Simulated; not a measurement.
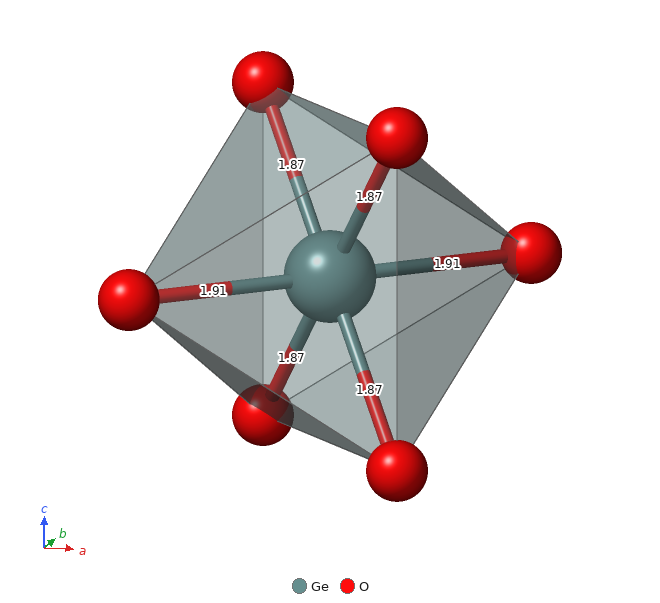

The GeO6 unit about Ge in GeO2. Source: a calculation's input that goes back to an entry of the Crystallography Open Database (an earlier step may have relaxed or displaced it).

GeO2, space group P4_2/mnm (No. 136), a = 4.395 Å, b = 4.395 Å, c = 2.860 Å, α = 90.00°, β = 90.00°, γ = 90.00°

```json
{"site": "Ge", "Wyckoff": "2a", "x": "0.0000", "y": "0.0000", "z": "0.0000"}
{"site": "O", "Wyckoff": "4f", "x": "0.3070", "y": "0.3070", "z": "0.0000"}
```

Give the distortion indices.

Answer. It is closest to the octahedron.

| measure | value |
| --- | --- |
| mean bond length | 1.880 Å |
| bond-length distortion index (Baur) | 0.010 |
| effective coordination number (Hoppe) | 5.98 |
| shape measure against the octahedron | 0.52 |
| shape measure against the trigonal prism | 16.00 |
| centre off the ligands' centroid by | 0.00 Å |
| polyhedral volume | 8.73 Å³ |
| quadratic elongation | 1.011 |
| bond-angle variance | 36.5 deg² |

A run of the PBE single point behind this (6 atoms in its input) took 3.8 s of wall time on 2 threads of Arm Neoverse V1, with a peak memory of 0.37 GiB. The host was shared, and the program was a development build.
